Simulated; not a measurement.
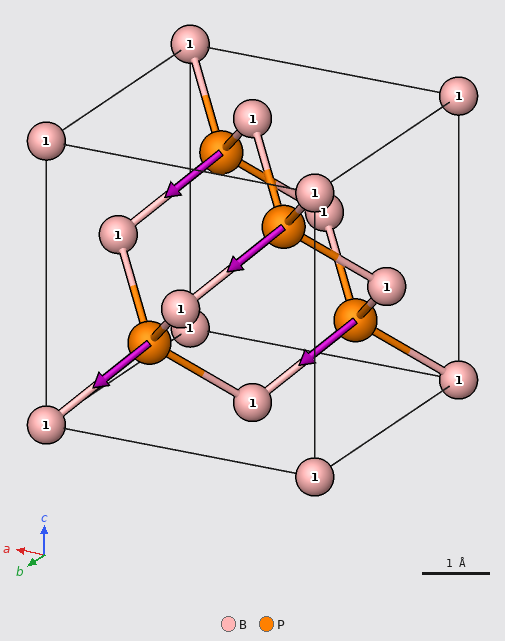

A scan of crystalline BP (F-43m): the whole P sublattice is shifted rigidly, towards the nearest copy of atom 1 (B) at 1.969 Å, all else fixed. The picture shows the reference cell. The purple arrows give the direction of positive displacement. The picture is a ball-and-stick view of the conventional cell (4 times the calculation's cell), seen from a free direction. Lengths and directions refer to the drawn axes.

Theory: DFT PBE, scalar-relativistic, plane waves, PAW. Settings: plane-wave cutoff 420 eV; k-point mesh 10 × 10 × 10; occupations gaussian; smearing width 0.05 eV; no spin polarisation. Energies (free energies at the smearing named) are counted from the relaxed crystal.

Input
```yaml
crystal:
  lattice:
    - [0.0, 2.2741518622, 2.2741518622]
    - [2.2741518622, 0.0, 2.2741518622]
    - [2.2741518622, 2.2741518622, 0.0]
  atoms:
    - { symbol: B, position: [0.0, 0.0, 0.0] }
    - { symbol: P, position: [0.75, 0.75, 0.75] }
basis:
  ecutwfc: 420
kpoints:
  mp_grid: { grid: [10, 10, 10] }
hamiltonian:
  xc: pbe
scf:
  occupations: { method: gaussian, width: 0.05 }
output:
  forces: true
  stress: true
  eigenvalues: true
```

Command:
```bash
dft run input.yaml --threads 1 --pin off --max-ram 2560MiB --backend cpu --events-out ev --progress --plain --runs-dir out
```

Question: Predict the energy profile (the displacement: −0.200, −0.150, −0.100, −0.050, 0.000, 0.050, 0.100, 0.150, 0.175, 0.200 Å).

Answer:
```csv
displacement (Å),energy change (meV/cell)
−0.200,292
−0.150,176
−0.100,84
−0.050,22
0.000,0
0.050,25
0.100,105
0.150,250
0.175,349
0.200,467
```

Of the computed points the lowest is at the displacement 0.00 Å, 0 meV/cell. A fit over the points gives a curvature at zero of about 19 eV/Å² per cell. The well is lopsided: at ±0.200 Å the energy is 1.6 times higher on the positive side. At the highest point the shortest interatomic distance is 1.77 Å, against 1.97 Å in the reference. The distortion takes the space group from F-43m to R3m. The band gap on the mesh, 1.25 eV in the reference, closes at −0.20 Å, −0.15 Å, 0.20 Å.

Time and hardware: 10 of the runs behind this (PBE single point; inputs of 2 atoms) took 1.1 to 3.3 s of wall time each (median 2.4 s), on one thread of Arm Neoverse V2. The hosts were shared with other jobs. The program was a development build.
